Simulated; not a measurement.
**MgO: density, localisation and related maps**

The calculation's input:

```
crystal:
  lattice:
    - [3.5213164919, 0.0, 0.0]
    - [-1.760658246, 3.0495495368, 0.0]
    - [0.0, 0.0, 4.2393824272]
  atoms:
    - { symbol: Mg, position: [0.6431811322, 0.3333333333, 0.75] }
    - { symbol: Mg, position: [0.3568188678, 0.6666666667, 0.25] }
    - { symbol: O, position: [0.6834876564, 0.3333333333, 0.25] }
    - { symbol: O, position: [0.3165123436, 0.6666666667, 0.75] }
basis:
  ecutwfc: 520.0
kpoints:
  mp_grid: { grid: [9, 9, 6] }
hamiltonian:
  xc: pbe
  pseudopotentials: { kind: paw, paw: { folder: soft_1 } }
scf:
  occupations: { method: gaussian, width: 0.05 }
output:
  forces: true
  stress: true
  eigenvalues: true
  write_density: true
  write_potential: true
  elf: true
  volumetric_format: npy
```

Run with:

```sh
dft run input.yaml --threads 1 --pin off --max-ram 2048MiB --backend cpu --events-out ev --progress --plain --runs-dir out
```

Below, planes, directions and counts refer to the conventional cell (a = 3.52 Å, b = 4.24 Å, c = 3.52 Å, α = 90.00°, β = 120.00°, γ = 90.00°).

Space group P2₁/m; a cell that goes back to a database of computed crystals (as listed there, or changed since), not necessarily the ambient phase; not relaxed (largest force 0.6 eV/Å); PAW files of the earlier set (soft_1).

Level of theory: DFT PBE, scalar-relativistic, plane waves, PAW.

The density is the valence pseudo-density of a PAW calculation; it isn't the true density close to the nuclei.

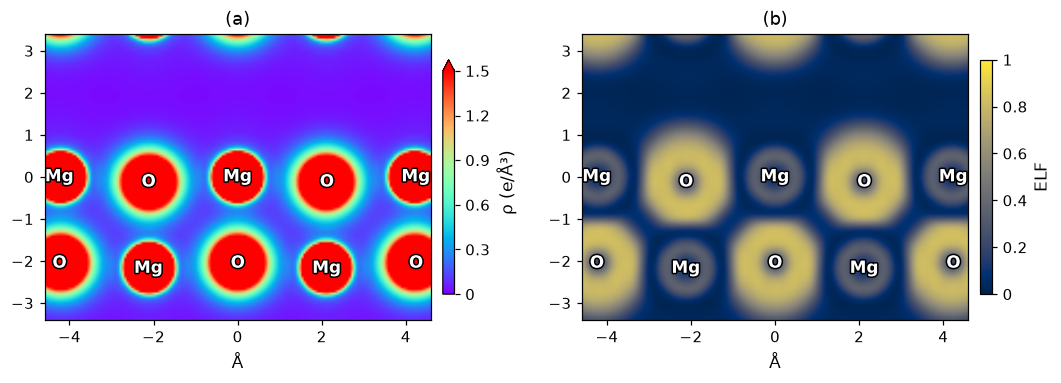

Figure 1. (a) valence pseudo-density; (b) electron localisation function on the (101) plane of the conventional cell.

**Interpret the plot.**

The plane passes through Mg and O nuclei.
Mg–O (2.05 Å): the density is about 0.38 e/Å³ at the midpoint; the ELF peaks at about 0.85 in the valence shell of O, 0.7 Å from its nucleus, and is about 0.35 at the midpoint (a closed-shell, largely ionic contact).
Mg–O (2.12 Å): ρ at the midpoint is about 0.32 e/Å³; the ELF peaks at about 0.85 in the valence shell of O, 0.7 Å from its nucleus, and is about 0.35 at the midpoint; a closed-shell, largely ionic contact.
Between the atoms the lowest density in this plane is 0.02 e/Å³.

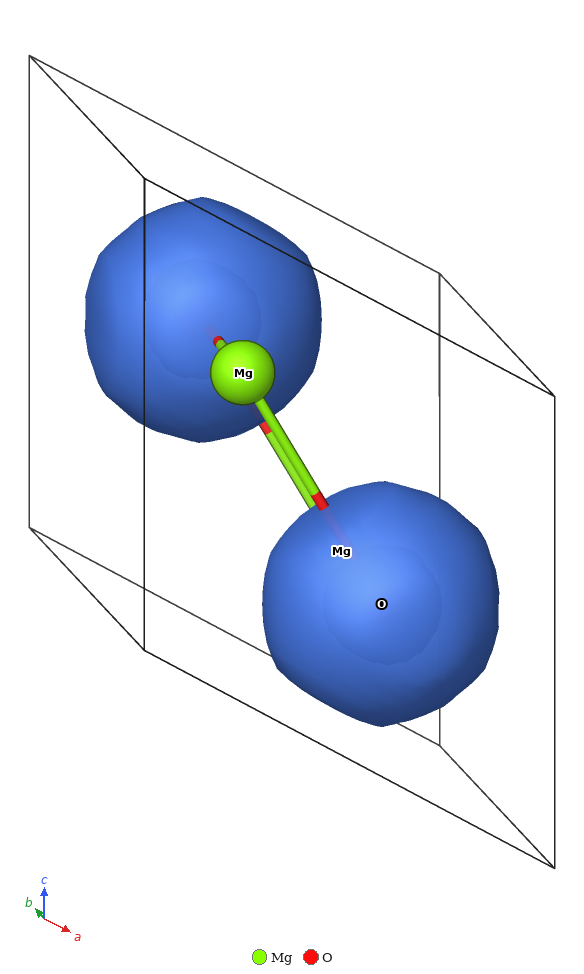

Figure 2. Isosurface of the ELF at 0.75 (blue), seen slightly off an axis. Core shells and regions of very low density are left out. Sticks mark near contacts.

**Describe the localisation domains.**

The ELF exceeds this value in two regions wrapped around O (the valence shell of each), counted in one cell of 4 atoms. Regions shared between cells count once. Along the contacts the grid gives the following. Mg–O (2.01 Å): the ELF peaks at about 0.85 in the valence shell of O, 0.7 Å from its nucleus, and is about 0.35 at the midpoint (a closed-shell, largely ionic contact).

**Metal or insulator at this level of theory?**

It is gapped, with a Kohn–Sham gap of 3.2 eV on the k-point mesh, an upper bound to the gap of this method.

The PBE single point behind this (4 atoms in its input) took 28 s of wall time on one thread of Arm Neoverse N1, with a peak memory of 0.39 GiB. The host was shared, and the program was a development build.
